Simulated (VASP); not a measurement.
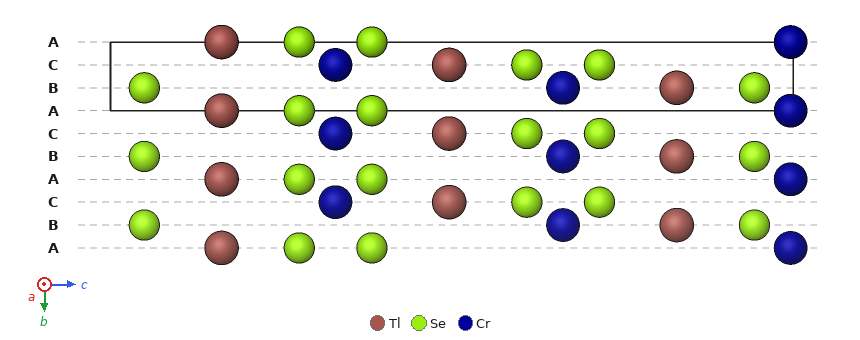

Projection along an edge of the hexagonal mesh, stacking direction c to the right. The dashed lines mark the three columns A (0, 0), B (1/3, 2/3) and C (2/3, 1/3). The sequence starts with the first layer at or above the cell's origin.

System TlCrSe2; source of the atomic positions: a cell listed in the Materials Project, as set up for an electronic-structure calculation.

Q: Give the sequence of layers in one repeat, with element and column.

A: Se(B) – Tl(A) – Se(A) – Cr(C) – Se(A) – Tl(C) – Se(C) – Cr(B) – Se(C) – Tl(B) – Se(B) – Cr(A) (twelve layers in 28.61 Å).

Q: How are the Se layers alone stacked?

A: Se layers alone: BAACCB, a sequence in which some neighbouring layers lie directly above each other.

Q: Which positions between or in the Se layers do the other atoms fill?

A: Tl: three tetrahedral sites; Cr: three trigonal-prismatic sites in each hexagonal cell.

The PBE single point behind this (4 atoms in its input) took 49 min on one MPI rank of Intel Xeon Platinum 8259CL (Skylake/Cascade Lake). Command: `mpirun -np 1 vasp_std > vasp.out`. The host was shared with other jobs.
